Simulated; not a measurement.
**Geometry relaxation, with input and output: Cu2O**

System: Cu2O (Pn-3m, 6 atoms in the cell).
Method: DFT, r2SCAN, plane-wave PAW, default files, scalar-relativistic, no spin polarisation.

The structure derives from an entry of the Crystallography Open Database. It belongs to a series of runs on one base structure; here: functional r2SCAN, ions relaxed at fixed cell.

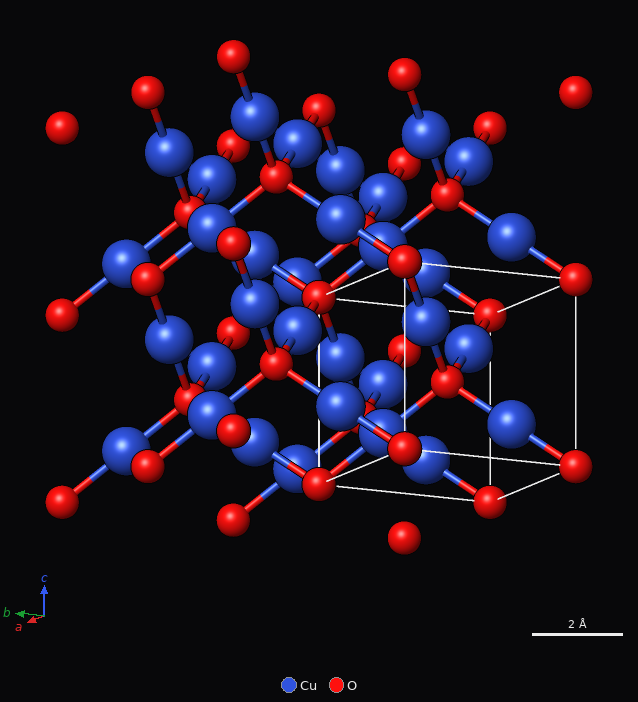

Figure 1. The input geometry (ball-and-stick view of the cell of the calculation, repeated 2 × 2 × 2, seen at an oblique angle).

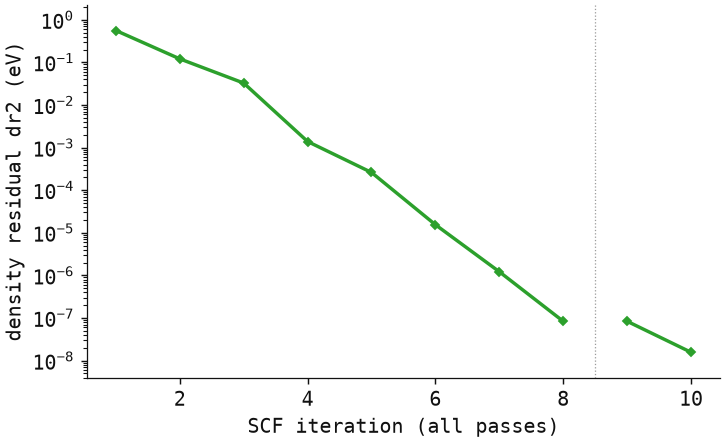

Figure 2. Convergence of the self-consistent field: density residual dr2 against the SCF iteration. Dotted lines part the SCF passes that the log prints in full.

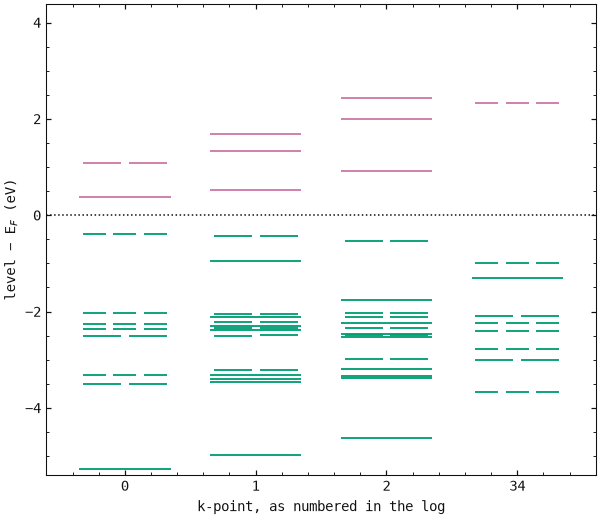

Figure 3. Kohn–Sham levels near the Fermi level (dotted) at the few k-points that the log prints; levels within 0.02 eV of each other stand side by side. Among these points the highest filled and lowest empty levels are 0.77 eV apart, which is the gap on the mesh.

The input and output of the run follow.

Input file
```yaml
crystal:
  lattice:
    - [4.26, 0.0, 0.0]
    - [0.0, 4.26, 0.0]
    - [0.0, 0.0, 4.26]
  atoms:
    - { symbol: Cu, position: [0.25, 0.25, 0.25] }
    - { symbol: Cu, position: [0.25, 0.75, 0.75] }
    - { symbol: Cu, position: [0.75, 0.75, 0.25] }
    - { symbol: Cu, position: [0.75, 0.25, 0.75] }
    - { symbol: O, position: [0.0, 0.0, 0.0] }
    - { symbol: O, position: [0.5, 0.5, 0.5] }
kpoints:
  mp_grid: { grid: [8, 8, 8] }
scf:
  occupations: { method: fermi_dirac, width: 0.01 }
hamiltonian:
  xc: r2scan
  pseudopotentials: { kind: paw }
output:
  forces: true
  stress: true
  populations: true
  efg:
    quadrupole_moments_barn: { Cu: -0.22, O: -0.02558 }
    contact_densities: true
relax:
  f_tol: 0.02
  max_steps: 60
```

Command:
```bash
dft run input.yaml --threads 1 --pin off --max-ram 3072MiB --backend cpu --events-out ev --progress --plain --runs-dir out
```

Log
```
Warning: output.stress: scf.convergence.dr2_threshold = 1e-7 eV (the SCF's general default) is looser than the 6e-10 eV advised for a printed stress (1e-10 eV for each atom of the cell: 6). What an SCF threshold leaves in a stress goes as its square root, and in the free energy as the threshold itself, and one threshold admits the most on a small cell: of the crystals measured, under no hybrid functional and no lock of the moments, on runs that ended without the residual-converged pass, on stresses that held no estimate of that error, the worst erred by over 100 MPa in a component at 1e-7 eV an atom and by under 5 at 1e-10. Every solve of this run answers to scf.convergence.dr2_threshold, and the tensor of one is reported: a single SCF on the reported geometry and on this run's grids (its basis.xc_grid and basis.ecutrho_ratio typed), with scf.convergence.dr2_threshold at 6e-10 eV or tighter, prints it and tightens no other solve. Else set scf.convergence.dr2_threshold to 6e-10 eV or tighter. The threshold is an SCF's pass mark: one that does not reach it within its budget of iterations ends unconverged, or closes short of it on a stop that the run arms, and scf.convergence.dr2_threshold's page says what that costs each kind of run
Engine: dft, aarch64-unknown-linux-gnu
Pseudopotentials: kind: paw
Pseudopotential: Cu, paw, valence charge 19, recommended cutoff 500 eV (meta_gga), Cu.paw
Pseudopotential: O, paw, valence charge 6, recommended cutoff 500 eV (meta_gga), O.paw
Functional definition: r2SCAN
  parameter k0 = 0.174
  parameter k1 = 0.065
  parameter a1 = 4.9479
  exchange = r2scan_x(k0 = k0, k1 = k1, a1 = a1)
  correlation = r2scan_c
Crystal: 6 atoms, lattice volume = 77.309 Å³
Basis set: ecut = 500 eV, 1935 PW (Γ), exchange–correlation on 128×128×128 points (64 copies of the dense FFT grid, shifted against one another)
Bands: 53, of which v1, the nominal top of the filled ones, is band 44 counted from 1 (43 counted from 0)
Symmetry: 48 space group operations
Space group: Pn-3m (ITA 224), of the structure as read, at distance tolerance 4.3e-5 Å
k-points: 35 of 512
Non-local potential: Cu, projectors of the file, l = 0: 3, l = 1: 2, l = 2: 3, l = 3: 1
Non-local potential: O, projectors of the file, l = 0: 2, l = 1: 2, l = 2: 1
PAW form: soft (Blöchl's): semilocal exchange-correlation on the pseudo side does not see the compensation charge
PAW frozen core: Cu, regenerated for the run's functional (the file was generated under x = pbe(κ = 0.804, μ = 0.2195149727645171), c = pbe(β = 0.06672455060314922))
PAW frozen core: O, regenerated for the run's functional (the file was generated under x = pbe(κ = 0.804, μ = 0.2195149727645171), c = pbe(β = 0.06672455060314922))
PAW one-centre angular grid: Cu, 590 points (default); XC on 160 Gauss nodes
PAW one-centre angular grid: O, 302 points (default); XC on 160 Gauss nodes
Initial density: superposition of atomic densities (neutral atoms: chi_scale 0, normalization atom), corrected by the library's trained network
Initial wavefunctions: pseudopotential atomic-orbital guess
Functional: x = r2scan, c = r2scan; τ floored in thin density (d = 2e-4 eV/Å³)
SCF iter   1: F=—  HF=-27659.899469 eV  |F-HF|=—  |Δ(HF+E_count)|=         —  Δρ=3.50e-2  dr2=5.60e-1  dr2_τ=1.16e-1  ethr=1.77e-3  ⟨swp⟩=6.3  Hψ=6234  notcnv=0
preconditioner: auto → Resta (q_TF=auto, 2.788 Å⁻¹)  ε∞=9.6  [insulator: Δε(μ)=0.755 eV  Ē_g=10.775 eV  σ=0.010 eV  W_gap=1.00  n_scr=26 (ndim 8)  ℏωp=31.6 eV  f_vac=0.022  D(μ)=0.00/eV (n_scr^D=0)  ε∞_Penn≈9.6]
SCF iter   2: F=—  HF=-27659.896249 eV  |F-HF|=—  |Δ(HF+E_count)|=   3.22e-3  Δρ=1.80e-2  dr2=1.21e-1  dr2_τ=5.94e-3  ethr=6.36e-4  ⟨swp⟩=2.5  Hψ=3079  notcnv=0  defer=103
SCF iter   3: F=—  HF=-27659.844640 eV  |F-HF|=—  |Δ(HF+E_count)|=   5.16e-2  Δρ=7.62e-3  dr2=3.27e-2  dr2_τ=6.63e-4  ethr=1.38e-4  ⟨swp⟩=2.5  Hψ=3155  notcnv=0  defer=103
SCF iter   4: F=—  HF=-27659.838133 eV  |F-HF|=—  |Δ(HF+E_count)|=   6.51e-3  Δρ=1.39e-3  dr2=1.39e-3  dr2_τ=6.90e-5  ethr=3.72e-5  ⟨swp⟩=2.0  Hψ=2347  notcnv=0  defer=103
SCF iter   5: F=—  HF=-27659.838629 eV  |F-HF|=—  |Δ(HF+E_count)|=   4.96e-4  Δρ=9.39e-4  dr2=2.61e-4  dr2_τ=2.18e-5  ethr=1.58e-6  ⟨swp⟩=2.1  Hψ=2838  notcnv=0  defer=103
SCF iter   6: F=—  HF=-27659.838753 eV  |F-HF|=—  |Δ(HF+E_count)|=   1.24e-4  Δρ=1.52e-4  dr2=1.55e-5  dr2_τ=6.62e-7  ethr=2.97e-7  ⟨swp⟩=2.0  Hψ=2606  notcnv=0  defer=103
SCF iter   7: F=—  HF=-27659.838755 eV  |F-HF|=—  |Δ(HF+E_count)|=   1.57e-6  Δρ=4.35e-5  dr2=1.22e-6  dr2_τ=5.48e-8  ethr=1.76e-8  ⟨swp⟩=2.0  Hψ=2581  notcnv=0  defer=103
SCF iter   8: F=-27659.838755 eV  HF=-27659.838755 eV  |F-HF|=4.03e-8  |Δ(HF+E_count)|=   1.66e-7  Δρ=9.08e-6  dr2=8.38e-8  dr2_τ=3.56e-9  ethr=1.14e-10  ⟨swp⟩=3.1  Hψ=6788  notcnv=0
SCF 1 converged in 8 iterations: F = -27659.838755 eV  dr2 = 8.38e-8
  greatest PAW one-centre occupation: 1.000 electrons in one spin orbital (limit 2), on the Cu atom at site 0 (counted from 0), in its partial waves of l = 0
relax step   1: F+E_penalty+E_count = -27659.83875518 eV  Δ(F+E_penalty+E_count) = +0.000e0 eV  max|allowed force component| = 7.710e-19 eV/Å  Δτ_max = 0.0000 Å  (8 SCF iters, accepted)
NSCF: frozen V_eff on 35 k-points
the band table was solved once a step of the walk had ended and its energy, with any forces and stress, was formed, with the checks that follow a solve (7448 applications of the Hamiltonian). They found nothing against the state; the energy, forces and stress were not computed again (output.eigenvalues in the input reference)
Initial density: handed on by an earlier stage of this run
Initial wavefunctions: those handed on with the density
iter 1 solved again at ethr=9.52e-11 eV; its pass at ethr=3.10e-3 eV (dr2=8.38e-8 eV) is discarded
SCF iter   1: F=—  HF=-27659.838755 eV  |F-HF|=—  |Δ(HF+E_count)|=         —  Δρ=9.08e-6  dr2=8.38e-8  dr2_τ=3.56e-9  ethr=9.52e-11  ⟨swp⟩=1.0  Hψ=5165  notcnv=0
preconditioner: auto → Resta (q_TF=auto, 2.788 Å⁻¹)  ε∞=9.9  [insulator: Δε(μ)=0.771 eV  Ē_g=10.576 eV  σ=0.010 eV  W_gap=1.00  n_scr=26 (ndim 8)  ℏωp=31.6 eV  f_vac=0.026  D(μ)=0.00/eV (n_scr^D=0)  ε∞_Penn≈9.9]
SCF iter   2: F=-27659.838755 eV  HF=-27659.838755 eV  |F-HF|=2.26e-9  |Δ(HF+E_count)|=   7.76e-9  Δρ=5.15e-6  dr2=1.57e-8  dr2_τ=1.28e-9  ethr=9.52e-11  ⟨swp⟩=3.6  Hψ=5028  notcnv=0
SCF 2 converged in 2 iterations: F = -27659.838755 eV  dr2 = 1.57e-8
  greatest PAW one-centre occupation: 1.000 electrons in one spin orbital (limit 2), on the Cu atom at site 3 (counted from 0), in its partial waves of l = 0
NSCF: frozen V_eff on 35 k-points
the band table was solved once a step of the walk had ended and its energy, with any forces and stress, was formed, with the checks that follow a solve (6596 applications of the Hamiltonian). They found nothing against the state; the energy, forces and stress were not computed again (output.eigenvalues in the input reference)
SCF converged after 2 iterations
Free energy (F): -27659.838755 eV
Harris-Foulkes:  -27659.838755 eV  (|F-HF|=2.26e-9)
Internal energy: -27659.838755 eV  (E = F + TS)
E sigma→0 (E₀):  -27659.838755 eV
Fermi energy:    11.193455 eV
--- Per-component energies (eV) ---
  E_band       = -1941.611395
  E_kinetic    = 1546.299512
  E_local      = -19791.584392  (includes V_loc(G=0)·N_el)
  E_nonlocal   = 1699.578207
  E_hartree    = 8660.475145
  E_xc         = -474.188162
  E_vxc        = -696.980767  (∫ρ·V_xc dr)
  E_paw        = -7048.894263  (= ΣΔE_a)
  E_vpaw       = -2067.514797  (= ΣTr[D̂ρ^β])
  E_aug_tail   = 0.002661  (compensation charges beyond the density's cutoff)
  E_vtau       = 47.640941  (kinetic-family band-sum trace: ∫τ·v_τ [+ j·A + Jᵃ·Aᵃ] dr)
  E_ewald      = -12250.259150
  E_core_change = -1.268314  (= ΣΔE_core)
  E_smearing   = -0.000000  (= −TS)
  E_closure    = 0.000000  (closes the sum)
  Σ components = -27659.838755   (vs F -27659.838755, Δ=0.00e0)
--- Forces (eV/Å), atoms counted from 1 ---
  atom   1  Cu    -0.00000000     0.00000000     0.00000000
  atom   2  Cu    -0.00000000     0.00000000    -0.00000000
  atom   3  Cu    -0.00000000     0.00000000    -0.00000000
  atom   4  Cu    -0.00000000     0.00000000    -0.00000000
  atom   5  O      0.00000000     0.00000000    -0.00000000
  atom   6  O      0.00000000     0.00000000     0.00000000
  max |Σ_I F_I| component: 4.63e-18 eV/Å
--- Stress (GPa, compression-positive) ---
       -1.250587       0.000000       0.000000
        0.000000      -1.250587       0.000000
        0.000000       0.000000      -1.250587
  P = ⅓ Tr σ = -1.2506 GPa (-12.506 kbar)
--- PAW observables at the nuclei: V_zz in 10²¹ V/m², potentials from the cell's mean, atoms counted from 1 ---
  atom   1  Cu V_zz =    -7.838364   η = 0.0000   by run symmetry: allowed   C_q = +41.6968 MHz
            electrostatic potential = -3757.235693 V   contact ρ = 147418.589327 e/Å³
  atom   2  Cu V_zz =    -7.838364   η = 0.0000   by run symmetry: allowed   C_q = +41.6968 MHz
            electrostatic potential = -3757.235693 V   contact ρ = 147418.589327 e/Å³
  atom   3  Cu V_zz =    -7.838364   η = 0.0000   by run symmetry: allowed   C_q = +41.6968 MHz
            electrostatic potential = -3757.235693 V   contact ρ = 147418.589327 e/Å³
  atom   4  Cu V_zz =    -7.838364   η = 0.0000   by run symmetry: allowed   C_q = +41.6968 MHz
            electrostatic potential = -3757.235693 V   contact ρ = 147418.589327 e/Å³
  atom   5  O  V_zz =    -0.000000   η = 0.0000   by run symmetry: forbidden   C_q = +0.0000 MHz
            electrostatic potential = -623.297308 V   contact ρ = 2150.792398 e/Å³
  atom   6  O  V_zz =    -0.000000   η = 0.0000   by run symmetry: forbidden   C_q = +0.0000 MHz
            electrostatic potential = -623.297308 V   contact ρ = 2150.792398 e/Å³
--- Band table (eV; the first three rows and the last of 35) ---
  k-point 0: bands = ["-105.0656", "-105.0641", "-105.0641", "-105.0641", "-61.0519", "-61.0374", "-61.0374", "-61.0374", "-60.8522", "-60.8522", "-60.8447", "-60.8447", "-60.8447", "-60.8412", "-60.8412", "-60.8412", "-10.5441", "-9.8272", "3.3166", "3.3166", "3.3166", "5.7514", "5.7514", "5.7514", "5.9294", "7.6942", "7.6942", "7.8688", "7.8688", "7.8688", "8.6880", "8.6880", "8.8340", "8.8340", "8.8340", "8.9348", "8.9348", "8.9348", "9.1598", "9.1598", "9.1598", "10.8021", "10.8021", "10.8021", "11.5730", "12.2842", "12.2842", "19.2334", "19.2334", "19.2334", "20.5105", "20.5105", "20.5105"]
  k-point 1: bands = ["-105.0656", "-105.0642", "-105.0641", "-105.0641", "-61.0514", "-61.0379", "-61.0374", "-61.0374", "-60.8519", "-60.8518", "-60.8450", "-60.8446", "-60.8446", "-60.8416", "-60.8413", "-60.8413", "-10.5164", "-9.8539", "3.3562", "3.3758", "3.3758", "5.3760", "5.6007", "5.6007", "6.2248", "7.7225", "7.7895", "7.8731", "7.9779", "7.9779", "8.6818", "8.6992", "8.8024", "8.8591", "8.8591", "8.8948", "8.9678", "8.9678", "9.0714", "9.1434", "9.1434", "10.2410", "10.7643", "10.7643", "11.7107", "12.5334", "12.8835", "18.8892", "19.1506", "19.1506", "19.6413", "20.1435", "20.1435"]
  k-point 2: bands = ["-105.0654", "-105.0644", "-105.0641", "-105.0641", "-61.0498", "-61.0395", "-61.0374", "-61.0374", "-60.8511", "-60.8506", "-60.8458", "-60.8443", "-60.8443", "-60.8428", "-60.8416", "-60.8416", "-10.4377", "-9.9302", "3.4785", "3.5448", "3.5448", "4.8797", "5.2498", "5.2498", "6.5708", "7.8084", "7.8627", "7.9938", "8.2026", "8.2026", "8.6657", "8.7016", "8.7088", "8.7313", "8.8489", "8.8489", "8.9639", "9.0794", "9.0794", "9.1589", "9.1589", "9.4411", "10.6572", "10.6572", "12.1044", "13.1966", "13.6315", "18.1404", "18.6267", "18.9517", "18.9517", "19.5070", "19.5070"]
  k-point 34: bands = ["-105.0646", "-105.0645", "-105.0645", "-105.0645", "-61.0524", "-61.0373", "-61.0373", "-61.0373", "-60.8515", "-60.8515", "-60.8515", "-60.8416", "-60.8416", "-60.8415", "-60.8415", "-60.8415", "-10.3790", "-9.9001", "3.4207", "3.4207", "3.4207", "4.8906", "4.8906", "4.8906", "7.5313", "7.5313", "7.5313", "8.1831", "8.1831", "8.4207", "8.4207", "8.4207", "8.7937", "8.7937", "8.7937", "8.9482", "8.9482", "8.9482", "9.1075", "9.1075", "9.8876", "10.2050", "10.2050", "10.2050", "13.5164", "13.5164", "13.5164", "16.0456", "16.0456", "16.0456", "18.3769", "19.0266", "25.3126"]
--- Relaxed structure (1 steps of the walk, 1 accepted, 0 SCFs on fresh bases) ---
  F+E_penalty+E_count = -27659.83875518 eV   max|allowed force component| = 7.710e-19 eV/Å
  atoms:
    - { symbol: Cu, position: [0.25, 0.25, 0.25] }
    - { symbol: Cu, position: [0.25, 0.7500000000000001, 0.7500000000000001] }
    - { symbol: Cu, position: [0.7500000000000001, 0.7500000000000001, 0.25] }
    - { symbol: Cu, position: [0.7500000000000001, 0.25, 0.7500000000000001] }
    - { symbol: O, position: [0.0, 0.0, 0.0] }
    - { symbol: O, position: [0.5, 0.5, 0.5] }
--- Löwdin populations: 6 sites ---
  site symbol       q [e]
     0     Cu     18.4279
     1     Cu     18.4279
     2     Cu     18.4279
     3     Cu     18.4279
     4      O      6.9732
     5      O      6.9732
  spilling = 0.003885 (of n_electrons = 88.000000)
```

File populations.tsv
```
# site	symbol	l	j	q
# orbitals = lowdin
# n_electrons = 88.000000
# spilling = 0.003885
0	Cu	0_3S	-	1.997497
0	Cu	0_4S	-	0.768418
0	Cu	1_3P	-	5.998755
0	Cu	2_3D	-	9.663263
1	Cu	0_3S	-	1.997497
1	Cu	0_4S	-	0.768418
1	Cu	1_3P	-	5.998755
1	Cu	2_3D	-	9.663263
2	Cu	0_3S	-	1.997497
2	Cu	0_4S	-	0.768418
2	Cu	1_3P	-	5.998755
2	Cu	2_3D	-	9.663263
3	Cu	0_3S	-	1.997497
3	Cu	0_4S	-	0.768418
3	Cu	1_3P	-	5.998755
3	Cu	2_3D	-	9.663263
4	O	0_2S	-	1.776426
4	O	1_2P	-	5.196753
5	O	0_2S	-	1.776426
5	O	1_2P	-	5.196753
```

Key numbers

| quantity | value |
| --- | --- |
| outcome | converged |
| space group (tolerance 0.01 Å) | Pn-3m (224) |
| electrons treated | 88 |
| free energy | −27659.8388 eV |
| Fermi energy | 11.193 eV |
| gap on the k-point mesh | 0.77 eV |
| pressure | −1.25 GPa |
| final volume | 77.31 Å³ |
| field gradient V_zz (10²¹ V/m²) | Cu −7.84, Cu −7.84, Cu −7.84, Cu −7.84, O 0.0000, O 0.0000 |
| largest force (length of the vector) | under 0.001 eV/Å |
| hardware | 1 thread of Arm Neoverse N1, 54 GiB of memory available, shared host |
| wall time | 69 s |
| peak memory | 0.63 GiB |

Notes

The input already met the tolerances, so nothing moved. Warnings of the run: the SCF threshold is looser than advised for the printed stress.

Remarks

Warnings of the run: the SCF threshold is looser than advised for the printed stress.
